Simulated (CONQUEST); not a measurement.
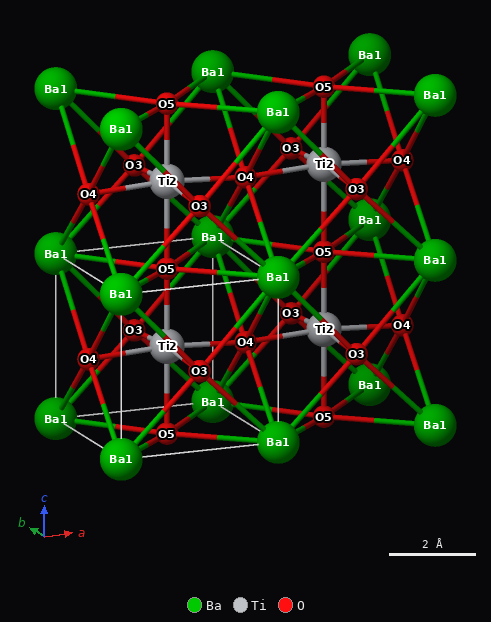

Fig. 1: The structure (ball-and-stick view of the cell of the calculation, repeated 2 × 1 × 2, seen slightly off an axis; atoms are numbered from 1 in the order of the input).

# Single-point calculation, with input and output: BaTiO₃

System: BaTiO₃ (P4mm, 5 atoms in the cell).
Method: Kohn-Sham DFT of a periodic cell, PBE, PseudoDojo NC PBE, no spin polarisation (CONQUEST 1.3).

The structure derives from an entry of the Crystallography Open Database.

The program's output
```
Simulation cell dimensions:     7.5585 a0 x     7.5585 a0 x     7.5929 a0

      Atomic coordinates (a0)
         Atom         X         Y         Z  Species
            1    0.0000    0.0000    0.0000        1
            2    3.7793    3.7793    3.8724        2
            3    3.7793    0.0000    3.6674        3
            4    0.0000    3.7793    3.6674        3
            5    3.7793    3.7793    7.4487        3

WARNING: matrix size is a prime number      53

WARNING: prime: set block_size_c = block_size_r = 1

         Monkhorst-Pack mesh:   6 x   6 x   6 gamma-centred
        This calculation includes non-local pseudopotentials,
         with a maximum core radius of     10.78210748

    Job title: BaTiO3
    Job to be run: static calculation

    Ground state search:
      Support functions represented with PAO basis
      1:1 PAO to SF mapping
      Non-spin-polarised electrons
      Solving for the K matrix using diagonalisation
      Using Fermi-Dirac smearing

    Integration grid size:     48 x   48 x   48

    Integration grid spacing:  0.157 a0 x 0.157 a0 x 0.158 a0

    Number of species:  3
    --------------------------------------------------------
    |   #  mass (au)  Charge (e)  SF Rad (a0)  NSF  Label  |
    --------------------------------------------------------
    |   1    137.330      10.000       11.073   13  Ba     |
    |   2     47.880      12.000        8.542   13  Ti     |
    |   3     16.000       6.000        5.220    9  O      |
    --------------------------------------------------------
          SCF tolerance:                 0.00000100
          SCF iterations:               100

    The functional used will be GGA PBE96

           radial cut-off to be used is taken to be max PAO cut-off radius for this species:   10.782107

           greatest ang. mom. for making density from PAOs:  2

           radial cut-off to be used is taken to be max PAO cut-off radius for this species:    8.226919

           greatest ang. mom. for making density from PAOs:  2

           radial cut-off to be used is taken to be max PAO cut-off radius for this species:    4.914330

           greatest ang. mom. for making density from PAOs:  2
    Minimum blocs/proc is     1728. Maximum blocs/proc is     1728
    set_atom_dens: In set_atomic_density, electrons :      40.000000000000
 matrix_size & matrix_size_padH =           53          53

    Screened ion int: energy:    -102.932397677639 Ha

    new_SC_potl: Starting.  Tolerance:  0.10000E-05

    PulayMixSC: Starting Pulay mixing, A_up =  0.500 A_dn =  0.500
    PulayMixSC: Spin non-polarised calculation.
          Harris-Foulkes Energy            :      -137.540937843936717 Ha
          (TS=0 as O(N) or entropic contribution is negligible)
          DFT Total Energy                 :      -136.773671469457895 Ha
          Total number of electrons        :        39.999999999999950
    PulayMixSC: Pulay iteration     1 residual:              0.10120E-01
          Harris-Foulkes Energy            :      -137.605604332215933 Ha
          GroundState Energy (E-(1/2)TS)   :      -137.606446807657818 Ha
          Free Energy (E-TS)               :      -137.607289283099703 Ha
          DFT Total Energy                 :      -134.551014948508453 Ha
          Total number of electrons        :        39.999999106618219
    PulayMixSC: Pulay iteration     2 residual:              0.18608E-01
          Harris-Foulkes Energy            :      -137.362907029131463 Ha
          (TS=0 as O(N) or entropic contribution is negligible)
          DFT Total Energy                 :      -137.169309544621996 Ha
          Total number of electrons        :        39.999996303387178
    PulayMixSC: Pulay iteration     3 residual:              0.44935E-02
          Harris-Foulkes Energy            :      -137.322613713444184 Ha
          (TS=0 as O(N) or entropic contribution is negligible)
          DFT Total Energy                 :      -137.270629100404506 Ha
          Total number of electrons        :        39.999991471519706
    PulayMixSC: Pulay iteration     4 residual:              0.23406E-02
          Harris-Foulkes Energy            :      -137.311330228829405 Ha
          (TS=0 as O(N) or entropic contribution is negligible)
          DFT Total Energy                 :      -137.305169263945857 Ha
          Total number of electrons        :        39.999987944665726
    PulayMixSC: Pulay iteration     5 residual:              0.88703E-03
          Harris-Foulkes Energy            :      -137.310086587042264 Ha
          (TS=0 as O(N) or entropic contribution is negligible)
          DFT Total Energy                 :      -137.309667240810199 Ha
          Total number of electrons        :        39.999985582679116
    PulayMixSC: Pulay iteration     6 residual:              0.21821E-03
          Harris-Foulkes Energy            :      -137.310017129007406 Ha
          (TS=0 as O(N) or entropic contribution is negligible)
          DFT Total Energy                 :      -137.309944774292831 Ha
          Total number of electrons        :        39.999985826880305
    PulayMixSC: Pulay iteration     7 residual:              0.95623E-04
          Harris-Foulkes Energy            :      -137.310001442918775 Ha
          (TS=0 as O(N) or entropic contribution is negligible)
          DFT Total Energy                 :      -137.309998965908449 Ha
          Total number of electrons        :        39.999985904361793
    PulayMixSC: Pulay iteration     8 residual:              0.18035E-04
          Harris-Foulkes Energy            :      -137.310001229885074 Ha
          (TS=0 as O(N) or entropic contribution is negligible)
          DFT Total Energy                 :      -137.309999897347325 Ha
          Total number of electrons        :        39.999985836436259
    PulayMixSC: Pulay iteration     9 residual:              0.11917E-04
          Harris-Foulkes Energy            :      -137.310000959710351 Ha
          (TS=0 as O(N) or entropic contribution is negligible)
          DFT Total Energy                 :      -137.310000959563865 Ha
          Total number of electrons        :        39.999985841253078
    PulayMixSC: Pulay iteration    10 residual:              0.45343E-06
    PulayMixSC: Reached SCF tolerance of  0.45343E-06 after     10 iterations
      | Number of electrons      =        39.999986
      |* band energy as 2Tr[K.H] =       -34.662039956152014 Ha
      |  screened ion-ion energy =      -102.932397677638903 Ha
      |  Ha correction           =        -0.816357595328219 Ha
      |  XC correction           =         1.100798698706625 Ha
      |* Harris-Foulkes energy   =      -137.310000959710351 Ha
      |* DFT total energy        =      -137.310000959563865 Ha
      |  estimated accuracy      =        -0.000000000146485 Ha

    force: Forces on atoms (Ha/a0)
    force:  Atom   X              Y              Z
    force:     1  -0.0000000000   0.0000000000  -0.0018477020
    force:     2   0.0000000000  -0.0000000000   0.0035135499
    force:     3  -0.0000000000   0.0000000000   0.0006009048
    force:     4  -0.0000000000   0.0000000000   0.0006009048
    force:     5   0.0000000000   0.0000000000  -0.0038142618

    force: Maximum force :        0.00381426(Ha/a0) on atom         5 in z direction
    force: Force Residual:        0.00249118 Ha/a0
    force: Total stress:         -6.15185826     0.00000000     0.00000000 GPa
                             0.00000000    -6.15185826     0.00000000
                             0.00000000     0.00000000    -7.09049456
    force: Average pressure:      6.46473703 GPa

    force: Finished force
    get_E_and_F: Change in energy during last step of electronic optimisation:  0.27017E-06

    BIBLIOGRAPHY: Please consider citing the following references in the conquest.bib file

    CONQUEST:         Bowler2002pt, Miyazaki2004, Nakata2020
    Basis:            Bowler2019
    DM:               Bowler:2006xr
    Pseudopotentials: Hamann2013, Bowler2019
    XC functional:    Perdew1996

    Warnings written to file Conquest_warnings; please check
```

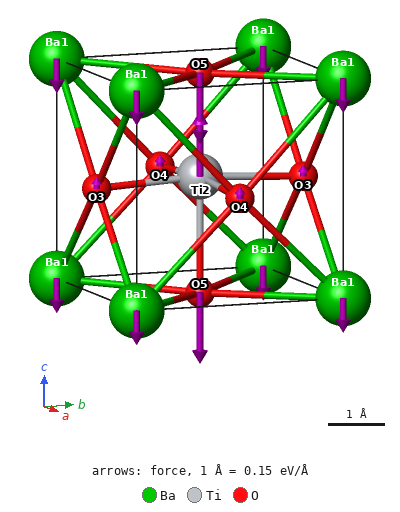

Fig. 2: Forces on the atoms as pink arrows (ball-and-stick view of the cell of the calculation, seen slightly off an axis; atoms are numbered from 1 in the order of the input). The largest act on O5 (0.20 eV/Å); Ti2 (0.18 eV/Å); Ba1 (0.10 eV/Å). The geometry is not a stationary point of this energy.

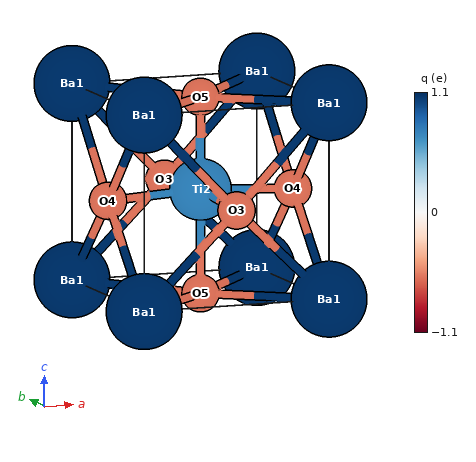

Fig. 3: Mulliken charges, as the colour of each atom (ball-and-stick view of the cell of the calculation, seen slightly off an axis; atoms are numbered from 1 in the order of the input). By element: Ba +1.05, Ti +0.72 and O −0.59 e.

This output came from the following input.

Input
```
IO.Title BaTiO3
IO.Coordinates coords.dat
IO.FractionalAtomicCoords T
IO.Iprint 2
IO.Iprint_init 1
General.NumberOfSpecies 3
General.PseudopotentialType hamann
AtomMove.TypeOfRun static
AtomMove.FullStress T
Grid.GridCutoff 150
DM.SolutionMethod diagon
Diag.MPMesh T
Diag.GammaCentred T
Diag.MPMeshX 6
Diag.MPMeshY 6
Diag.MPMeshZ 6
Diag.kT 0.00183747
minE.SCTolerance 1e-6
SC.MaxIters 100
IO.AtomChargeOutput T
%block ChemicalSpeciesLabel
1 137.330 Ba
2 47.880 Ti
3 16.000 O
%endblock
```

Launch command:
```bash
OMP_NUM_THREADS=1 Conquest
```

Key numbers

| quantity | value |
| --- | --- |
| outcome | converged |
| space group (tolerance 0.01 Å) | P4mm (99) |
| electrons treated | 40 |
| free energy | −3736.3955 eV |
| Fermi energy | −8.878 eV |
| gap on the k-point mesh | 1.44 eV |
| pressure | 6.46 GPa |
| largest force (length of the vector) | 0.196 eV/Å |
| hardware | 1 thread of Intel Xeon (Sapphire Rapids), 64 GiB of memory available, shared host |
| wall time | 2.6 min |
| peak memory | 1.2 GiB |

Notes

Further notes kept with the run: readDiagInfo: matrix size is a prime number 53; readDiagInfo: prime: set block_size_c = block_size_r = 1. Points of doubt noted for this run: small atomic basis. The cell is under a pressure of 6.5 GPa at this level, so it is not at its equilibrium volume.
